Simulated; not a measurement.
System: Al₂Cu, space group P4/mmm (No. 123).

The given structure:
```
CELL_PARAMETERS angstrom
0.00000 0.00000 -2.84639
-4.08417 4.08417 0.00000
8.16834 8.16834 0.00000
ATOMIC_POSITIONS crystal
Al 0.50000 0.25000 0.31250
Al 0.50000 0.75000 0.56250
Al 0.50000 0.25000 0.81250
Al 0.50000 0.75000 0.06250
Al 0.50000 0.25000 0.06250
Al 0.50000 0.75000 0.31250
Al 0.50000 0.25000 0.56250
Al 0.50000 0.75000 0.81250
Cu 0.00000 0.50000 0.18750
Cu 0.00000 0.00000 0.43750
Cu 0.00000 0.50000 0.68750
Cu 0.00000 0.00000 0.93750
```

Computed with an electronic-structure code: rigid slide of a crystal across a plane by tilting cell vector c, one fault a cell, unrelaxed, by plane-wave density functional theory with PAW datasets, free energies less that of the undisturbed cell; scalar-relativistic. Level: PBEsol, no spin polarisation.

```tsv
setting	value
wave cutoff	420 eV
k mesh	16×8×4
occupations	Gaussian
smearing width	0.15 eV
k shift	(0, 0, 0) (mesh steps)
start	relaxed
height of the cut	0 (fraction of cell vector c)
slip vector	(1, -1) (multiples of cell vectors a and b)
```

Predict the fault energy and shear traction against slip. The slip takes the values 0.0000, 0.1667, 0.3333, 0.5000.

The highest fault energy among the points, a lower bound to the barrier to rigid slip along this vector, is 5900 mJ/m² at slip 0.333; a local minimum shows at slip 0.5 or so, which may mark a metastable fault. The shear traction goes from 0.00 GPa at slip 0.0000 to −0.03 GPa at 0.5000, not monotonically, with a high of 54.07 GPa at 0.1667 and a low of −30.21 GPa at 0.3333.

```
slip (fraction of the slip vector)  fault energy (mJ/m²)  shear traction (GPa)
                            0.0000                     0                  0.00
                            0.1667                  2772                 54.07
                            0.3333                  5903                -30.21
                            0.5000                  1974                 -0.03
```

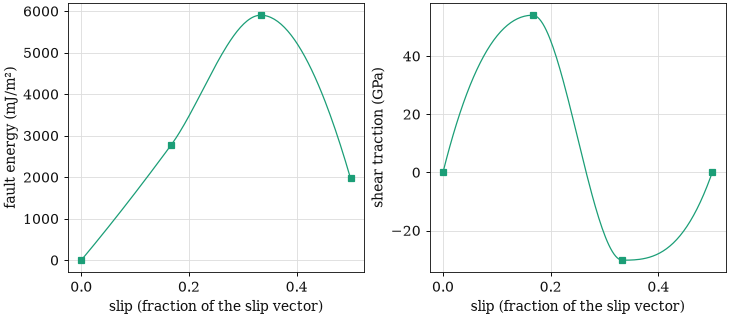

Limits of the calculation: atoms far too close at some points of the scan.

Timing: 4 of the runs behind this (PBEsol single point; inputs of 12 atoms) took 53 s to 3.2 min of wall time each, on 2 threads of Intel Xeon at 2.7 GHz. Launch command: `dft run input.yaml --threads 2 --pin off --max-ram 5120MiB --backend cpu --events-out ev --progress --plain --runs-dir out`. The hosts were shared with other jobs. The program was a development build.
